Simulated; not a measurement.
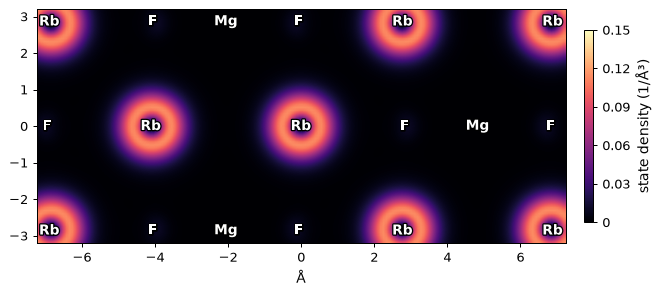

*Rb₂MgF₄. Density of the Kohn–Sham states from −7.3 to −6.5 eV about the valence-band maximum (a separate group of bands), scaled to one electron a cell: a map on the (110) plane of the conventional cell.*

Space group I4/mmm; the calculation finds a residual pressure of about 3 GPa at this fixed cell. The cell comes from a database of computed structures, not from a measurement.

Level of theory: DFT PBE, scalar-relativistic, plane waves, PAW.

Core electrons are frozen (PAW), so the fields are smoothed inside the atomic spheres.

```
CELL_PARAMETERS angstrom
4.04473 0.00000 0.00000
0.00000 4.04473 0.00000
0.00000 0.00000 13.77167
ATOMIC_POSITIONS crystal
Rb 0.50000 0.50000 0.14917
Rb 0.00000 0.00000 0.64917
Rb 0.00000 0.00000 0.35083
Rb 0.50000 0.50000 0.85083
Mg 0.00000 0.00000 0.00000
Mg 0.50000 0.50000 0.50000
F 0.50000 0.00000 0.00000
F 0.00000 0.50000 0.50000
F 0.00000 0.50000 0.00000
F 0.50000 0.00000 0.50000
F 0.50000 0.50000 0.35498
F 0.00000 0.00000 0.85498
F 0.00000 0.00000 0.14502
F 0.50000 0.50000 0.64502
```

Q: Describe these states.

A: Löwdin projections on the PAW files' atomic orbitals give Rb 4p (over 95 %).
In space (atomic cells sized by Bader volumes) the density divides as Rb about 95 %, F little and Mg little.
It nearly vanishes midway along the shortest F–Mg contact.
The group holds 12 electrons when full, in the cell of the calculation (7 atoms).

The run took 7.2 s on 2 threads of Arm Neoverse N1, with other jobs on the host, peak memory 0.4 GiB.
